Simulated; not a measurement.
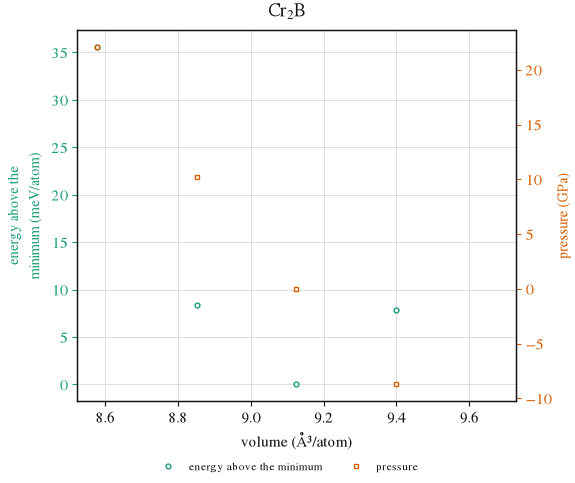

The picture above shows the energy above the minimum and pressure against volume for Cr₂B, space group I4/mcm (No. 140).

Cell as given: a = 4.173 Å, b = 4.173 Å, c = 4.173 Å, α = 104.92°, β = 104.92°, γ = 119.03°; 6 atoms.

Calculation: third-order Birch-Murnaghan fit to density functional energies at scaled volumes of the given relaxed cell, shape and atoms relaxed at each volume (as far as symmetry leaves them free); energies count from the fitted minimum; plane waves with PAW datasets, Γ-centred k mesh. Level: PBEsol, no spin polarisation.

wave cutoff 420 eV; k mesh 12×12×12; occupations Gaussian; smearing width 0.1 eV.

The point at volume 9.673 Å³/atom is left out of the plot. What does the calculation give there?

```tsv
volume (Å³/atom)	energy above the minimum (meV/atom)	pressure (GPa)
9.673	29.3	-16.20
```

Limits of the calculation: no spin polarisation, a magnetic state may lie lower.

Wall-clock times with 6 atoms in the input, where recorded: PBEsol fixed-volume relaxation (4 runs), 30 to 34 s each; PBEsol cell relaxation, 32 s. They ran on 2 threads of Arm Neoverse V2. This isn't a like-for-like benchmark. The hosts were shared, so the times are rough. The program was a development build.
